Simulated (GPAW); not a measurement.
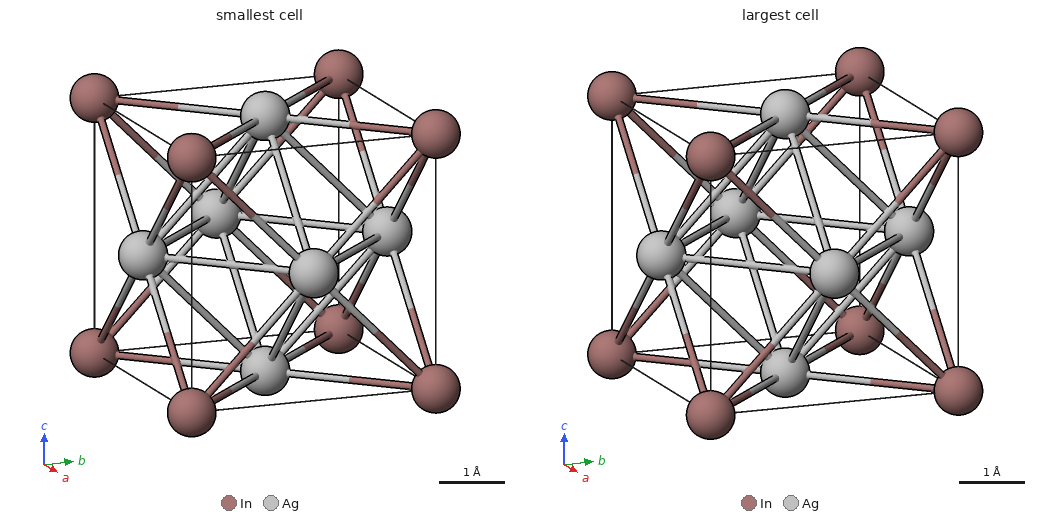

InAg₃, Cu₃Au (L1₂) type, space group Pm-3m (No. 221), relaxed (cell and atoms, zero pressure) with five choices of dispersion term on top of PBEsol; the smallest and the largest of the relaxed conventional cells are drawn to one scale (sticks follow a distance rule). The start was a structure as deposited in the Crystallography Open Database.

Alike in all runs: GPAW 26.7.0; functional PBEsol; potentials PAW data sets generated in the run's folder for this functional; cutoff 600 eV; k mesh 6 × 6 × 6 on the run's cell of 4 atoms; occupations fermi-dirac, width 0.05 eV; no spin polarisation; no spin-orbit coupling. All runs are metallic.

| level | volume (Å³/atom) | a (Å) |
| --- | --- | --- |
| D4 | ? | ? |
| D3(BJ)-ATM | 17.08 | 4.088 |
| D3 | 17.07 | 4.087 |
| none | 17.67 | 4.134 |
| D3(BJ) | 16.92 | 4.076 |

> Fill in the row of D4.

Volume 17.25 Å³/atom; a 4.101 Å. That is between D3(BJ)-ATM and none in volume.

> Order the levels by the relaxed volume, smallest first.

D3(BJ) (16.92 Å³/atom), D3 (17.07 Å³/atom), D3(BJ)-ATM (17.08 Å³/atom), D4 (17.25 Å³/atom), none (17.67 Å³/atom). Rows within a few tenths of a per cent can't be told apart.

Caveat: later steps reuse the first step's grids; pairwise dispersion terms can overbind metals strongly.

Timing: 5 timed runs behind this (inputs of 4 atoms) needed 2 to 2.9 min of wall time each (median 2.8 min), on one thread of Arm Neoverse V1. For example: PBEsol cell relaxation, 2 min; PBEsol+D3 cell relaxation, 2.8 min; PBEsol+D4 cell relaxation, 2.8 min; PBEsol+D3(BJ) cell relaxation, 2.9 min. This isn't a like-for-like benchmark. The hosts were shared with other jobs, which can slow a run.
